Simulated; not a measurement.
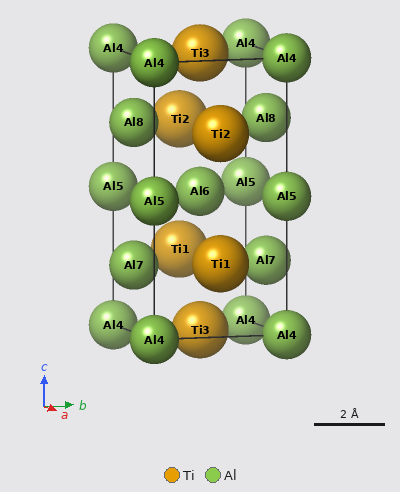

**Figure 1.** The structure (spheres-only view of the cell of the calculation, seen slightly off an axis; atoms are numbered from 1 in the order of the input). An atom can appear more than once, as a periodic image.

# Run report: Ti3Al5, band-structure calculation

Ti3Al5 (Pmmm, 8 atoms in the cell), computed with DFT r2SCAN, scalar-relativistic, plane waves, PAW, no spin polarisation.

The structure derives from a Materials Project entry. Figures and captions count atoms from 1; the log counts them from 0 in places.

### The program's output
```
scf.n_extra_bands = 20 over 26 filled bands (N_el = 51.0): the run solves 46 bands
Engine: dft, x86_64-unknown-linux-gnu
Pseudopotentials: kind: paw
Pseudopotential: Ti, paw, valence charge 12, recommended cutoff 500 eV (meta_gga), Ti.paw
Pseudopotential: Al, paw, valence charge 3, recommended cutoff 500 eV (meta_gga), Al.paw
Functional definition: r2SCAN
  parameter k0 = 0.174
  parameter k1 = 0.065
  parameter a1 = 4.9479
  exchange = r2scan_x(k0 = k0, k1 = k1, a1 = a1)
  correlation = r2scan_c
Crystal: 8 atoms, lattice volume = 126.669 Å³
Basis set: ecut = 500 eV, 3201 PW (Γ), exchange–correlation on 120×120×240 points (64 copies of the dense FFT grid, shifted against one another)
Bands: 46, of which v1, the nominal top of the filled ones, is band 26 counted from 1 (25 counted from 0)
Symmetry: 8 space group operations
Space group: Pmmm (ITA 47), of the structure as read, at distance tolerance 5.0e-5 Å
k-points: 144 of 600
Non-local potential: Ti, projectors of the file, l = 0: 3, l = 1: 2, l = 2: 3, l = 3: 1
Non-local potential: Al, projectors of the file, l = 0: 2, l = 1: 2, l = 2: 1
PAW form: soft (Blöchl's): semilocal exchange-correlation on the pseudo side does not see the compensation charge
PAW frozen core: Ti, regenerated for the run's functional (the file was generated under x = pbe(κ = 0.804, μ = 0.2195149727645171), c = pbe(β = 0.06672455060314922))
PAW frozen core: Al, regenerated for the run's functional (the file was generated under x = pbe(κ = 0.804, μ = 0.2195149727645171), c = pbe(β = 0.06672455060314922))
PAW one-centre angular grid: Ti, 590 points (default); XC on 160 Gauss nodes
PAW one-centre angular grid: Al, 302 points (default); XC on 160 Gauss nodes
Initial density: superposition of atomic densities (neutral atoms: chi_scale 0, normalization atom), corrected by the library's trained network
Initial wavefunctions: pseudopotential atomic-orbital guess
Functional: x = r2scan, c = r2scan; τ floored in thin density (d = 2e-4 eV/Å³)
SCF iter   1: F=—  HF=-10218.724901 eV  |F-HF|=—  |Δ(HF+E_count)|=         —  Δρ=1.19e-2  dr2=2.44e-1  dr2_τ=6.82e-2  ethr=1.77e-3  ⟨swp⟩=6.2  Hψ=31288  notcnv=0  defer=301
preconditioner: auto → Kerker (q_TF=auto, 2.344 Å⁻¹)  [metal: Δε(μ)=0.006 eV  Ē_g=7.267 eV  σ=0.100 eV  W_gap=0.03  n_scr=30 (ndim 8)  ℏωp=17.1 eV  f_vac=0.000  D(μ)=4.18/eV (n_scr^D=38)]
SCF iter   2: F=—  HF=-10218.832725 eV  |F-HF|=—  |Δ(HF+E_count)|=   1.08e-1  Δρ=7.06e-3  dr2=9.08e-2  dr2_τ=7.90e-3  ethr=4.79e-4  ⟨swp⟩=2.0  Hψ=11910  notcnv=0  defer=1745
SCF iter   3: F=—  HF=-10218.827328 eV  |F-HF|=—  |Δ(HF+E_count)|=   5.40e-3  Δρ=3.68e-3  dr2=4.16e-2  dr2_τ=1.13e-3  ethr=1.78e-4  ⟨swp⟩=2.0  Hψ=6902  notcnv=0  defer=1745
SCF iter   4: F=—  HF=-10218.825451 eV  |F-HF|=—  |Δ(HF+E_count)|=   1.88e-3  Δρ=1.85e-3  dr2=6.95e-3  dr2_τ=1.87e-4  ethr=8.16e-5  ⟨swp⟩=1.5  Hψ=5002  notcnv=0  defer=1745
SCF iter   5: F=—  HF=-10218.824682 eV  |F-HF|=—  |Δ(HF+E_count)|=   7.69e-4  Δρ=4.49e-4  dr2=5.33e-4  dr2_τ=6.37e-6  ethr=1.36e-5  ⟨swp⟩=2.4  Hψ=6726  notcnv=0  defer=1745
SCF iter   6: F=—  HF=-10218.824594 eV  |F-HF|=—  |Δ(HF+E_count)|=   8.73e-5  Δρ=1.32e-4  dr2=5.24e-5  dr2_τ=1.19e-6  ethr=1.05e-6  ⟨swp⟩=2.1  Hψ=6501  notcnv=0  defer=1745
SCF iter   7: F=—  HF=-10218.824593 eV  |F-HF|=—  |Δ(HF+E_count)|=   1.47e-6  Δρ=2.13e-5  dr2=6.10e-7  dr2_τ=1.36e-8  ethr=1.03e-7  ⟨swp⟩=1.0  Hψ=6624  notcnv=0  defer=1745
SCF iter   8: F=-10218.824593 eV  HF=-10218.824593 eV  |F-HF|=1.17e-8  |Δ(HF+E_count)|=   3.52e-7  Δρ=5.39e-6  dr2=4.52e-8  dr2_τ=1.69e-9  ethr=1.96e-10  ⟨swp⟩=14.2  Hψ=44941  notcnv=0
SCF 1 converged in 8 iterations: F = -10218.824593 eV  dr2 = 4.52e-8
  greatest PAW one-centre occupation: 1.001 electrons in one spin orbital (limit 2), on the Ti atom at site 2 (counted from 0), in its partial waves of l = 1
NSCF: frozen V_eff on 172 k-points
NSCF: frozen V_eff on 320 k-points
SCF converged after 8 iterations
Free energy (F): -10218.824593 eV
Harris-Foulkes:  -10218.824593 eV  (|F-HF|=1.17e-8)
Internal energy: -10218.802812 eV  (E = F + TS)
E sigma→0 (E₀):  -10218.813703 eV
Entropy (-TS):   -0.021781 eV (-2.723 meV/atom)
Fermi energy:    10.593768 eV
--- Per-component energies (eV) ---
  E_band       = -523.223389
  E_kinetic    = 939.764605
  E_local      = -3506.200432  (includes V_loc(G=0)·N_el)
  E_nonlocal   = 73.480466
  E_hartree    = 1527.550005
  E_xc         = -465.555532
  E_vxc        = -558.167867  (∫ρ·V_xc dr)
  E_paw        = -5538.313453  (= ΣΔE_a)
  E_vpaw       = -560.591015  (= ΣTr[D̂ρ^β])
  E_aug_tail   = 0.000272  (compensation charges beyond the density's cutoff)
  E_vtau       = 33.401158  (kinetic-family band-sum trace: ∫τ·v_τ [+ j·A + Jᵃ·Aᵃ] dr)
  E_ewald      = -3248.467832
  E_core_change = -1.060912  (= ΣΔE_core)
  E_smearing   = -0.021781  (= −TS)
  E_closure    = -0.000000  (closes the sum)
  Σ components = -10218.824593   (vs F -10218.824593, Δ=0.00e0)
--- Forces (eV/Å), atoms counted from 1 ---
  atom   1  Ti    -0.00000000     0.00000000    -0.00045334
  atom   2  Ti     0.00000000    -0.00000000     0.00045334
  atom   3  Ti     0.00000000    -0.00000000     0.00000000
  atom   4  Al    -0.00000000    -0.00000000     0.00000000
  atom   5  Al    -0.00000000     0.00000000     0.00000000
  atom   6  Al     0.00000000    -0.00000000     0.00000000
  atom   7  Al    -0.00000000    -0.00000000    -0.00055894
  atom   8  Al     0.00000000     0.00000000     0.00055894
  max |Σ_I F_I| component: 1.08e-19 eV/Å
--- Stress (GPa, compression-positive) ---
       -0.004168      -0.000000       0.000000
       -0.000000      -0.001900      -0.000000
        0.000000      -0.000000      -0.006017
  P = ⅓ Tr σ = -0.0040 GPa (-0.040 kbar)
--- Band table (eV; the first three rows and the last of 144) ---
  k-point 0: bands = ["-48.4589", "-48.4528", "-48.2592", "-23.7837", "-23.7752", "-23.7000", "-23.6875", "-23.6578", "-23.6399", "-23.6221", "-23.3894", "-23.3418", "0.0538", "2.5900", "2.8809", "7.5557", "8.2055", "8.3992", "8.6913", "8.8040", "9.4412", "9.5363", "9.8697", "9.8858", "9.9466", "10.2121", "10.7593", "11.3505", "11.4506", "11.4962", "11.8217", "12.1933", "12.2110", "13.3174", "14.3130", "14.3392", "14.4574", "14.8066", "15.0194", "15.7286", "16.8200", "16.8519", "17.0041", "17.3746", "17.3785", "18.2086"]
  k-point 1: bands = ["-48.4588", "-48.4530", "-48.2591", "-23.7834", "-23.7755", "-23.7045", "-23.6872", "-23.6526", "-23.6402", "-23.6221", "-23.3894", "-23.3426", "0.1051", "2.0428", "3.5476", "7.1889", "8.1934", "8.3974", "8.7533", "8.7970", "9.1951", "9.8557", "9.8704", "9.9003", "9.9685", "10.2188", "10.7768", "11.3502", "11.3845", "11.4088", "11.7560", "12.2375", "12.4796", "13.3910", "13.9952", "14.2719", "14.6981", "14.7420", "15.3733", "15.8629", "16.7541", "16.9529", "17.0915", "17.3555", "17.4786", "17.7882"]
  k-point 2: bands = ["-48.4584", "-48.4534", "-48.2591", "-23.7828", "-23.7761", "-23.7114", "-23.6867", "-23.6442", "-23.6409", "-23.6221", "-23.3893", "-23.3442", "0.2340", "1.5375", "4.4290", "6.3523", "8.3000", "8.3940", "8.7834", "8.8475", "8.9569", "9.8548", "9.9009", "9.9915", "10.0139", "10.2324", "10.8176", "11.3246", "11.3898", "11.4624", "11.6327", "12.2851", "12.9228", "13.4533", "13.6054", "14.2079", "14.6283", "15.2386", "15.8495", "16.2350", "16.6837", "16.9162", "17.0244", "17.2805", "17.4906", "17.6609"]
  k-point 143: bands = ["-48.4519", "-48.4513", "-48.2629", "-23.7911", "-23.7895", "-23.7334", "-23.7231", "-23.6602", "-23.6503", "-23.6441", "-23.3680", "-23.3304", "3.9754", "4.7637", "4.7886", "4.9276", "5.0361", "6.1203", "7.3112", "7.9804", "8.0783", "8.3664", "8.5415", "8.8527", "9.4559", "9.7910", "10.2866", "12.0388", "12.0494", "12.1505", "12.4775", "12.4940", "12.5345", "12.5473", "12.8353", "13.8565", "14.0342", "14.5081", "14.7516", "15.0599", "15.1144", "16.3004", "16.9841", "18.4788", "19.0958", "19.3183"]
--- Löwdin populations: 8 sites ---
  site symbol       q [e]
     0     Ti     11.4810
     1     Ti     11.4810
     2     Ti     11.4482
     3     Al      3.3723
     4     Al      3.1941
     5     Al      3.1198
     6     Al      3.2776
     7     Al      3.2776
  spilling = 0.006832 (of n_electrons = 51.000000)
--- Bader charges: 8 sites ---
  site symbol  charge [e]  shift [e]
     0     Ti      0.8230     0.0002
     1     Ti      0.8230     0.0002
     2     Ti      0.7800     0.0008
     3     Al     -0.4675     0.0005
     4     Al     -0.5250     0.0007
     5     Al     -0.3303     0.0008
     6     Al     -0.5516     0.0004
     7     Al     -0.5516     0.0004
  estimated error of the sums over rays = 9.1e-4 e
```

### File bader_charges.tsv
```
# site	symbol	x_ang	y_ang	z_ang	partial_charge_e	electrons	volume_ang3	relative_density_drop	shared_charge_e	partial_wave_shift_e
# quadrature_error_electrons = 9.1e-4
0	Ti	0.0000	2.0114	2.1377	0.82299	21.17701	12.63	-	0.82299	0.00018
1	Ti	0.0000	2.0114	5.9329	0.82299	21.17701	12.63	-	0.82299	0.00018
2	Ti	1.9508	2.0114	0.0000	0.78001	21.21999	12.92	-	0.78001	0.00080
3	Al	0.0000	0.0000	0.0000	-0.46746	13.46746	17.79	-	-0.46746	0.00045
4	Al	0.0000	0.0000	4.0353	-0.52496	13.52496	17.84	-	-0.52496	0.00068
5	Al	1.9508	2.0114	4.0353	-0.33033	13.33033	16.81	-	-0.33033	0.00084
6	Al	1.9508	0.0000	1.9558	-0.55160	13.55160	18.02	-	-0.55160	0.00043
7	Al	1.9508	0.0000	6.1148	-0.55163	13.55163	18.02	-	-0.55163	0.00043
```

### File populations.tsv
```
# site	symbol	l	j	q
# orbitals = lowdin
# n_electrons = 51.000000
# spilling = 0.006832
0	Ti	0_3S	-	1.857829
0	Ti	0_4S	-	0.524703
0	Ti	1_3P	-	5.984687
0	Ti	2_3D	-	3.113733
1	Ti	0_3S	-	1.857829
1	Ti	0_4S	-	0.524703
1	Ti	1_3P	-	5.984687
1	Ti	2_3D	-	3.113733
2	Ti	0_3S	-	1.866591
2	Ti	0_4S	-	0.567423
2	Ti	1_3P	-	5.985795
2	Ti	2_3D	-	3.028434
3	Al	0_3S	-	0.890626
3	Al	1_3P	-	2.481714
4	Al	0_3S	-	0.857449
4	Al	1_3P	-	2.336688
5	Al	0_3S	-	0.860848
5	Al	1_3P	-	2.258910
6	Al	0_3S	-	0.877012
6	Al	1_3P	-	2.400580
7	Al	0_3S	-	0.877012
7	Al	1_3P	-	2.400580
```

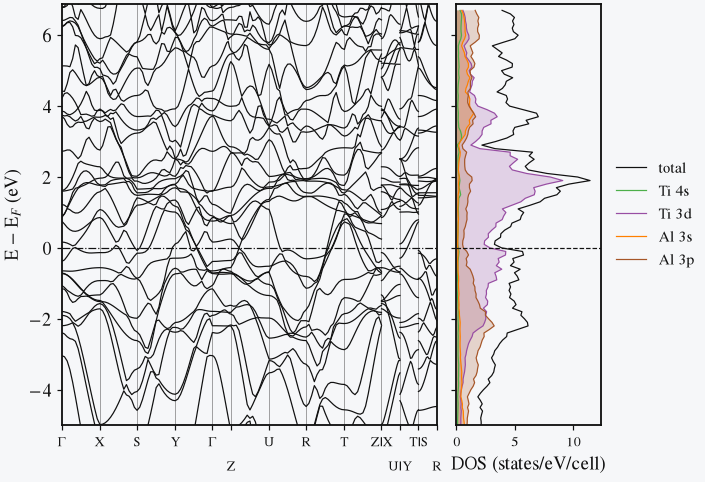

**Figure 2.** Band structure along Γ–X–S–Y–Γ–Z–U–R–T–Z|X–U|Y–T|S–R and density of states (projected on Löwdin-orthogonalised atomic shells), with energies from the Fermi level. Bands cross the Fermi level: a metal at this level of theory.

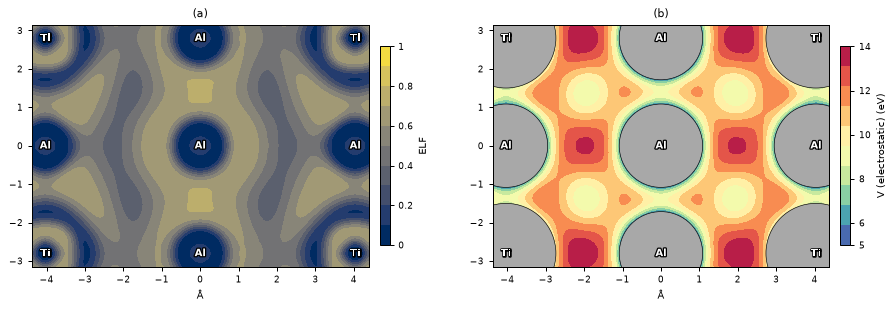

**Figure 3.** (a) electron localisation function; (b) electrostatic potential (local pseudopotential plus Hartree) felt by an electron on the (110) plane of the conventional cell. Grey discs, where drawn, cover atomic cores. The section cuts through Ti and Al sites. Ti–Al (2.80 Å): the ELF is about 0.35 at the midpoint; no localised pair between them. The strong features right at Ti lie inside the PAW spheres (semicore, d or f shells) and say nothing about bonding. Outside the cores the potential energy rises away from the atoms and is highest about 1.9 Å from the nearest atoms; outside the discs it spans about 8 eV, and its zero is arbitrary. In a PAW calculation such maps are meaningful between the atoms, not at the nuclei.

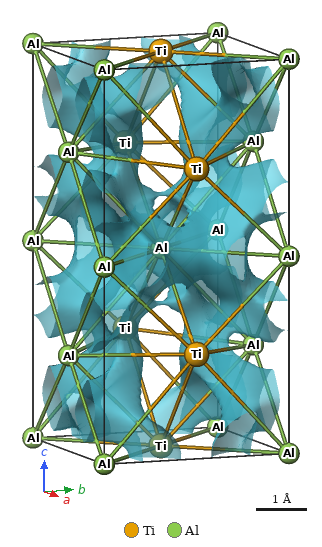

**Figure 4.** Isosurface of the ELF at 0.6 (cyan), seen slightly off an axis. Core shells and regions of very low density are left out. Sticks mark near contacts. The outline is the cell set on symmetry axes. The ELF exceeds this value in one network that runs through the whole crystal, counted in one cell of 8 atoms.  Values along some short contacts: Ti–Al (2.72 Å): the ELF is about 0.35 at the midpoint (no localised pair between them). Al–Al (2.76 Å): the ELF peaks at about 0.70 between the atoms.

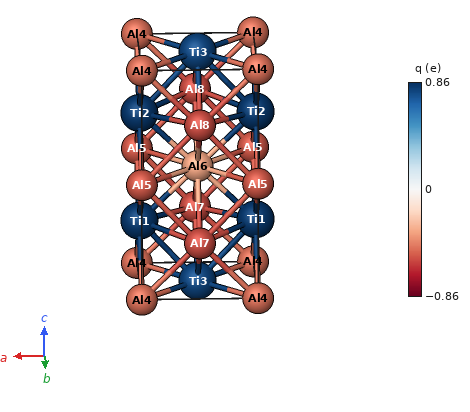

**Figure 5.** Bader charges, as the colour of each atom (ball-and-stick view of the cell of the calculation, seen at an oblique angle; atoms are numbered from 1 in the order of the input). By element: Ti +0.78 to +0.82 and Al −0.55 to −0.33 e.

This output came from the following input.

### The input
```yaml
crystal:
  lattice:
    - [3.9016290122, 0.0, 0.0]
    - [0.0, 4.0227228113, 0.0]
    - [0.0, 0.0, 8.0705706867]
  atoms:
    - { symbol: Ti, position: [0.0, 0.5, 0.2648736031] }
    - { symbol: Ti, position: [0.0, 0.5, 0.7351263969] }
    - { symbol: Ti, position: [0.5, 0.5, 0.0] }
    - { symbol: Al, position: [0.0, 0.0, 0.0] }
    - { symbol: Al, position: [0.0, 0.0, 0.5] }
    - { symbol: Al, position: [0.5, 0.5, 0.5] }
    - { symbol: Al, position: [0.5, 0.0, 0.2423326362] }
    - { symbol: Al, position: [0.5, 0.0, 0.7576673638] }
basis:
  ecutwfc: 500
kpoints:
  mp_grid: { grid: [10, 10, 6] }
  band_path:
    path:
      - [[0.0, 0.0, 0.0], [0.5, 0.0, 0.0], [0.5, 0.5, 0.0], [0.0, 0.5, 0.0], [0.0, 0.0, 0.0], [0.0, 0.0, 0.5], [0.5, 0.0, 0.5], [0.5, 0.5, 0.5], [0.0, 0.5, 0.5], [0.0, 0.0, 0.5]]
      - [[0.5, 0.0, 0.0], [0.5, 0.0, 0.5]]
      - [[0.0, 0.5, 0.0], [0.0, 0.5, 0.5]]
      - [[0.5, 0.5, 0.0], [0.5, 0.5, 0.5]]
    npoints: 14
hamiltonian:
  xc: r2scan
scf:
  occupations: { method: gaussian, width: 0.1 }
  n_extra_bands: 20
output:
  forces: true
  stress: true
  eigenvalues: true
  populations: true
  dos: { projected: true, de: 0.02, nscf_kmesh: { grid: [15, 15, 9] } }
  bader: true
  write_density: true
  write_potential: true
  elf: true
  volumetric_format: npy
```

Launched with:
```bash
dft run input.yaml --threads 2 --pin off --max-ram 5120MiB --backend cpu --events-out ev --progress --plain --runs-dir out
```

### Results in brief

```csv
quantity,value
outcome,converged
space group (tolerance 0.01 Å),Pmmm (47)
electrons treated,51
free energy,−10218.8246 eV
Fermi energy,10.594 eV
gap on the k-point mesh,none (metallic)
pressure,0.00 GPa
largest force (length of the vector),0.001 eV/Å
hardware,"2 threads of Intel Xeon @ 2.50GHz (Skylake/Cascade Lake), 192 GiB of memory available, shared host"
wall time,3.8 min (CPU time 7.4 min)
peak memory,1.7 GiB
```
